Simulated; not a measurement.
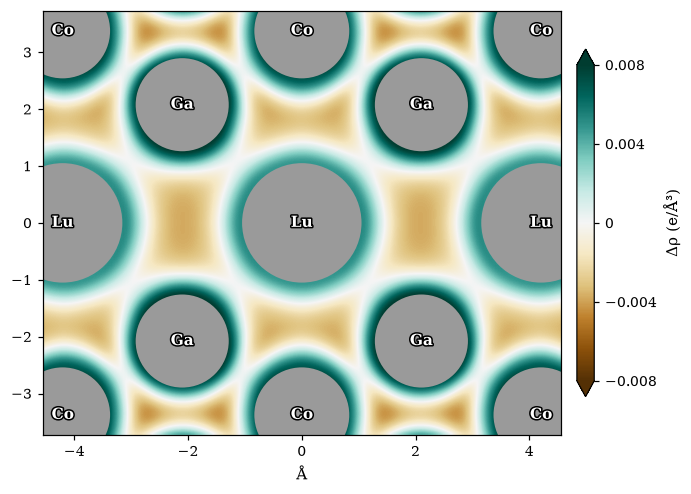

LuGa5Co: difference of two self-consistent densities at the same geometry, ρ(LDA) − ρ(PBE), on the (010) plane of the conventional cell. Grey discs cover the cores, where the PAW densities can't be compared. Cores are masked to 1.0 Å (Lu), 0.8 Å (Ga) and 0.8 Å (Co).

Space group P4/mmm; computed without spin polarisation. The cell comes from a database of computed structures, not from a measurement.

Both runs: unnamed code, scalar-relativistic, plane waves and PAW, same cutoff, k-points and PAW files (made with PBE).

```
Lu Ga Co
1.0
     4.20530    0.00000    0.00000
     0.00000    4.20530    0.00000
     0.00000    0.00000    6.75100
Lu Ga Co
1 5 1
Direct
  0.00000 0.00000 0.00000
  0.00000 0.50000 0.30773
  0.00000 0.50000 0.69227
  0.50000 0.00000 0.30773
  0.50000 0.00000 0.69227
  0.50000 0.50000 0.00000
  0.00000 0.00000 0.50000
```

### What differs between the two levels of theory?

Against PBE, and outside the masked cores, the largest gain lies at the edge of the masked core of Ga, and the largest loss, 0.004 e/Å³, lies 1.6 Å from a gallium nucleus and 1.6 Å from a cobalt one. Bader charges are Lu +1.36, Ga −0.49 to −0.09 and Co −0.52 e with PBE and Lu +1.28, Ga −0.46 to −0.08 and Co −0.51 e with LDA. Among metals such charges hang on how the charge between the atoms is shared out. At this volume the pressure is −1 GPa with PBE and −9 GPa with LDA.

Run times: 74 s (LDA) and 82 s (base cell), on 2 threads of Arm Neoverse N1 (shared host).
